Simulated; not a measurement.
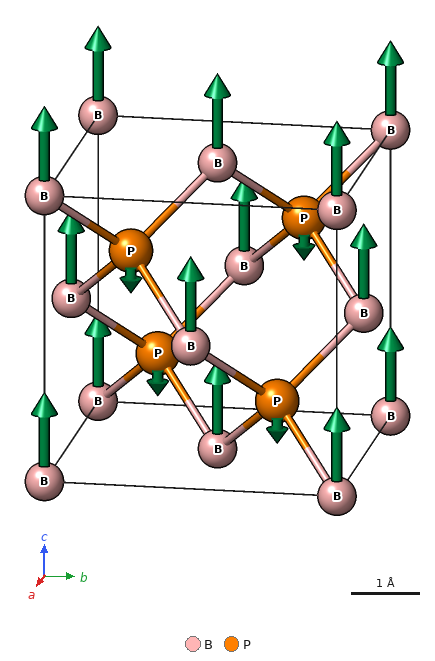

One vibrational mode of solid BP relaxed at 16 GPa at the zone centre. The green arrows give the relative displacements of the atoms. The picture is a ball-and-stick view of the conventional cell (4 times the calculation's cell), seen slightly off an axis. Lengths and directions refer to the drawn axes.

Theory: DFT PBEsol, scalar-relativistic, plane waves, PAW.

Input
```yaml
crystal:
  lattice:
    - [0.0, 2.1998168075, 2.1998168075]
    - [2.1998168075, 0.0, 2.1998168075]
    - [2.1998168075, 2.1998168075, 0.0]
  atoms:
    - { symbol: B, position: [0.0, 0.0, 0.0] }
    - { symbol: P, position: [0.75, 0.75, 0.75] }
basis:
  ecutwfc: 420
kpoints:
  mp_grid: { grid: [10, 10, 10] }
hamiltonian:
  xc: pbesol
scf:
  occupations: { method: fixed }
output:
  eigenvalues: true
phonons:
  method: dfpt
  dielectric: true
  rigid_motions: translations
  eigenvectors: true
```

Command:
```bash
dft run input.yaml --threads 1 --pin off --max-ram 3072MiB --backend cpu --events-out ev --progress --plain --runs-dir out
```

Frequencies are those without the non-analytic (LO–TO) term.

Q: Give the symmetry, activity and frequency of this mode.

A: This is the T₂ mode (triply degenerate; one member of the set is drawn) at 109.0 meV, the only optical level, infrared- and Raman-active by symmetry. The B sublattice moves against the P sublattice, along c; the kinetic energy is shared as B 74 %, P 26 %. Its infrared intensity is 6 (D/Å)²/amu for the set. The value is the transverse one; the longitudinal partner lies at 892 cm⁻¹.

Time and hardware: the PBEsol phonon run behind this took 31 s (wall time) on one thread of Intel Xeon at 2.7 GHz, with a peak memory of 0.47 GiB. The host was shared, and the program was a development build.
